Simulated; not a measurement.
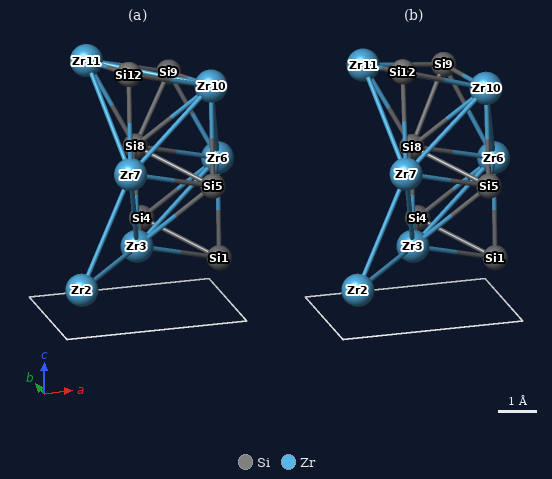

The structure of a slab of composition ZrSi (cut from the Cmcm phase) before (left) and after (right) a constrained relaxation, at one scale.

The picture is a ball-and-stick view of the cell of the calculation, outlined in the plane, without the vacuum, seen slightly off an axis.

Case: clean slab, lower half held. The slab is the (1 1 1) face of ZrSi. 6 atoms are held fixed.

Level of theory: DFT PBEsol, scalar-relativistic, plane waves, PAW. Settings: plane-wave cutoff 420 eV; k-point mesh 6 × 6 × 1; occupations gaussian; smearing width 0.1 eV; no spin polarisation; dipole correction; atoms relaxed in a fixed cell; force threshold 0.03 eV/Å; at most 70 steps.

Q: What changed between the two?

A: The energy falls by 0.225 eV per cell of the calculation in 3 accepted moves (4 points after the start). The largest force component left free by the constraints goes from 1.1 to 0.028 eV/Å. The line search rejected the trial step at point 3 of the run, counted from 0. The atom that moves furthest is Si9 (0.21 Å at 8° to the normal (+c side)). Largest moves by element: Si 0.21 Å, Zr 0.12 Å. The cell stays as it was. Some distances before and after: Zr6–Si9 2.723 → 2.920 Å, Zr7–Si9 2.893 → 3.025 Å, Si8–Si9 2.431 → 2.551 Å, Zr7–Zr11 3.742 → 3.626 Å. Bond angles that change, for instance: Zr10–Si12–Zr11 128.8° → 123.9°, Zr7–Si12–Zr11 86.5° → 82.3°, Si9–Si12–Zr11 68.0° → 64.3°.

A run of the PBEsol relaxation behind this (12 atoms in its input) took 6 min of wall time on one thread of Intel Xeon 6975P-C (Granite Rapids), with a peak memory of 1 GiB. The command was `dft run input.yaml --threads 1 --pin off --max-ram 2560MiB --backend cpu --events-out ev --progress --plain --runs-dir out`. The host was shared, so the time is rough. The program was a development build.
